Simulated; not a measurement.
System: zincblende SnS, space group F-43m (No. 216), 2 atoms in the primitive cell; cubic a = 6.530 Å. The share of short-range exact exchange is varied in a hybrid of HSE form (ω = 0.2 Å⁻¹). Level of theory: PAW data sets made for the crystal, no spin polarisation, no spin-orbit coupling, 4×4×4 k mesh, Fermi-Dirac smearing of 0.05 eV.

At 25 % the lowest conduction levels at the points plotted lie 0.57 eV (X), 2.35 eV (Γ), 2.54 eV (W) and 3.08 eV (L) above the valence top at W.

> How does each level move from 5 % to 50 %?

X rises by 0.77 eV, Γ rises by 1.03 eV, W rises by 1.06 eV and L rises by 1.09 eV. Straight lines have slopes of +0.17 at X, +0.23 at Γ, +0.24 at W and +0.24 at L (eV for each 10 % of exact exchange). The lowest is the one at X, over the whole range, so among these points the gap stays indirect.

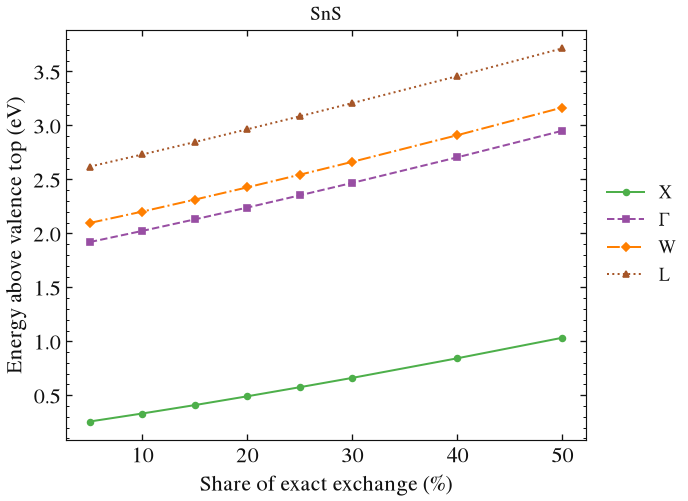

Lowest conduction level at each named k point, counted from the valence-band top at W.

| exact exchange | X (eV) | Γ (eV) | W (eV) | L (eV) |
| --- | --- | --- | --- | --- |
| 5 % | 0.26 | 1.92 | 2.10 | 2.62 |
| 10 % | 0.33 | 2.02 | 2.20 | 2.73 |
| 15 % | 0.41 | 2.13 | 2.31 | 2.85 |
| 20 % | 0.49 | 2.24 | 2.43 | 2.96 |
| 25 % | 0.57 | 2.35 | 2.54 | 3.08 |
| 30 % | 0.66 | 2.47 | 2.66 | 3.21 |
| 40 % | 0.84 | 2.70 | 2.91 | 3.46 |
| 50 % | 1.03 | 2.95 | 3.16 | 3.71 |

Spin-orbit coupling is left out, which matters for Sn. The k mesh is thin for exact exchange. The usual form of SnS is layered orthorhombic. So large a share of exact exchange usually overstates gaps.

Time and hardware: 8 timed runs behind this (inputs of 2 atoms) took 36 to 49 s of wall time each (median 43 s), on one thread of Arm Neoverse V2. Launch command: `dft run input.yaml --threads 1 --pin off --max-ram 3072MiB --backend cpu --events-out ev --progress --plain --runs-dir out`. The hosts were shared with other jobs. The program was a development build.
